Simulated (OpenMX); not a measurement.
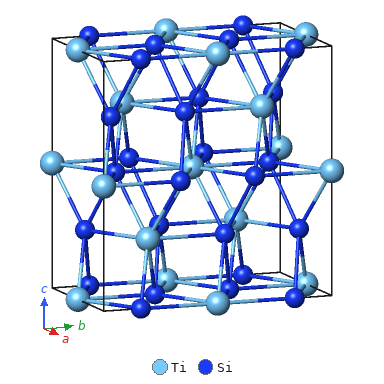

System: TiSi₂, space group Fddd (No. 70). The picture shows the conventional cell.

The given structure:
```cif
data_structure
_symmetry_space_group_name_H-M 'P 1'
_symmetry_Int_Tables_number 1
_cell_length_a 5.9267
_cell_length_b 4.8869
_cell_length_c 4.7606
_cell_angle_alpha 75.793
_cell_angle_beta 53.067
_cell_angle_gamma 51.140
_cell_volume 83.88
loop_
_atom_site_label
_atom_site_type_symbol
_atom_site_fract_x
_atom_site_fract_y
_atom_site_fract_z
_atom_site_occupancy
Ti1 Ti 0.75000 0.75000 0.75000 1
Ti2 Ti 0.50000 0.50000 0.50000 1
Si1 Si 0.41257 0.08743 0.41257 1
Si2 Si 0.08743 0.41257 0.08743 1
Si3 Si 0.16257 0.83743 0.16257 1
Si4 Si 0.83743 0.16257 0.83743 1
```

Calculation (OpenMX 3.8.5): DFT in numerical atomic orbitals with pseudopotentials, no spin polarisation; energies at scaled volumes of the given cell, shape and fractions fixed, counted from the fit's minimum, third-order Birch-Murnaghan fit. Level: LDA.

- k mesh: 7×7×7
- occupations: Fermi–Dirac
- smearing width: 0.05 eV
- potentials: OpenMX 2013 LDA set
- program settings: basis standard, basis files Ti Ti7.0-s3p2d2, basis files Si Si7.0-s2p2d1, grid cutoff 5442.28 eV, grid points 45-45-45

What does the calculation give for the energy against volume? The volume takes the values 13.14, 13.42, 13.70, 13.98, 14.26, 14.54, 14.82 Å³/atom.

A third-order Birch–Murnaghan fit gives V0 = 13.54 Å³/atom, B0 = 158 GPa and B′ = 4.4. The energy is 6.23 meV/atom at volume 13.14 Å³/atom and 50.34 meV/atom at 14.82 Å³/atom; the lowest computed point is at volume 13.42 Å³/atom (0.56 meV/atom).

```json
{"volume (Å³/atom)": "13.14", "energy (meV/atom)": "6.23"}
{"volume (Å³/atom)": "13.42", "energy (meV/atom)": "0.56"}
{"volume (Å³/atom)": "13.70", "energy (meV/atom)": "0.88"}
{"volume (Å³/atom)": "13.98", "energy (meV/atom)": "6.55"}
{"volume (Å³/atom)": "14.26", "energy (meV/atom)": "17.01"}
{"volume (Å³/atom)": "14.54", "energy (meV/atom)": "31.76"}
{"volume (Å³/atom)": "14.82", "energy (meV/atom)": "50.34"}
```

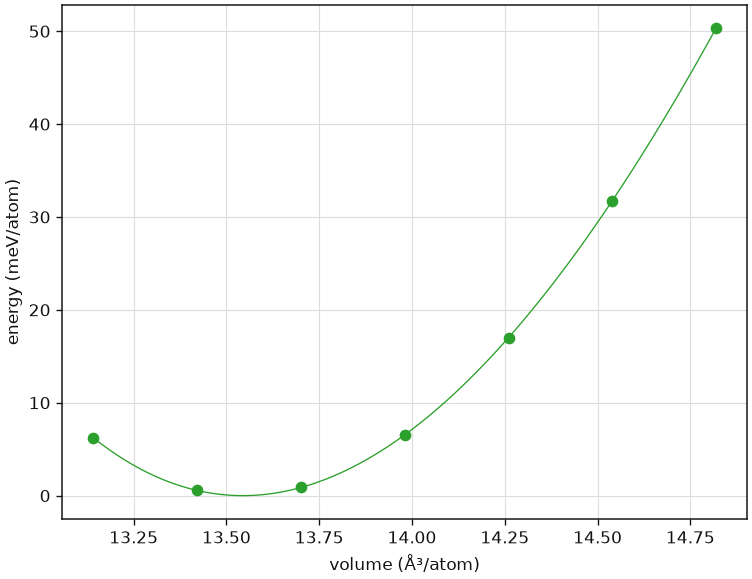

Note: the atomic fractions, and in a volume scan the shape, are frozen while scaling, which makes layered, chain and framework solids too stiff.

Run times: 7 of the runs behind this (LDA single point; inputs of 6 atoms) needed 2.5 to 3.1 min of wall time each (median 3 min), on one thread of AMD EPYC 9R45 (Zen 5). Launch command: `openmx TiSi2.dat -nt 1 > TiSi2.std`. The hosts were shared, so the times are rough.
